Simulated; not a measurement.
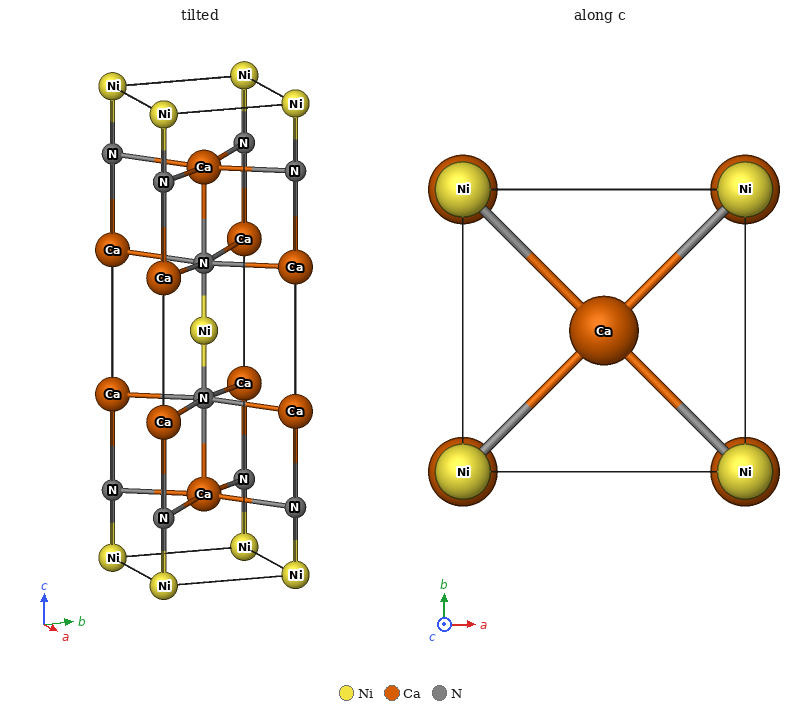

Shown here is a ball-and-stick view of the crystal, taken slightly off an axis and along the c axis. The edges of the conventional unit cell are marked.

Bonding distances used: Ca–N up to 3.13 Å, N–Ni up to 2.20 Å (cut-off distances).

Question: Formula?

Answer: Ca2NiN2. The cell holds 4 Ca, 2 Ni, 4 N, counting shared atoms by their share.

Question: What kind of lattice is this?

Answer: Body-centred tetragonal.

Question: What space-group symmetry does the structure have?

Answer: I4/mmm (No. 139), with Ni on 2a, Ca on 4e and N on 4e.

Question: What is the coordination of Ni?

Answer: Two N in a linear arrangement.

Question: Give the coordination environment of N.

Answer: Five Ca and one Ni in a distorted octahedral arrangement.

Question: In how many dimensions do the bonds extend?

Answer: With all bonds counted the structure is a three-dimensional framework. Leaving out the bonds to Ca, what remains is separate NiN2 groups.

The model was built from a measured structure from the Crystallography Open Database. Earlier steps of the study may have refined or changed the cell and positions. A calculation with the program used it as input.

Run time: the run behind this (5 atoms in its input) took 17 s on 2 threads (processor not recorded). The program was a development build.
